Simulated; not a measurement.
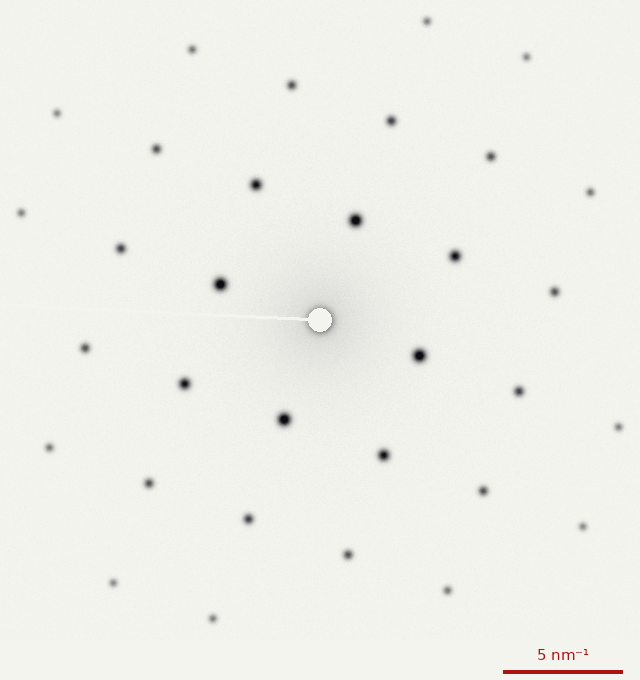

Simulated selected-area electron diffraction pattern (80 kV, kinematic approximation, thin crystal, B = 1 Å² for all atoms).

Phase: W, space group Im-3m (No. 229), a = 3.17 Å. Structure: the geometry relaxed with DFT, PAW plane waves, r2scan.

**Determine the zone axis from the geometry of the pattern.**

The spots form a square net with both shortest vectors at d = 2.24 Å, 90.0° apart. They index as 1 -1 0 and 1 1 0, so the zone axis is [001] (or an equivalent direction of <001>).

**Which reflections of this zone are missing, and why?**

The lattice centring (I) removes all reflections that break h + k + l = 2n.

The run behind this took 6.2 s on 2 threads of AMD EPYC 9R45 (Zen 5), with a peak memory of 0.42 GiB. The host was shared with other jobs. The program was a development build.
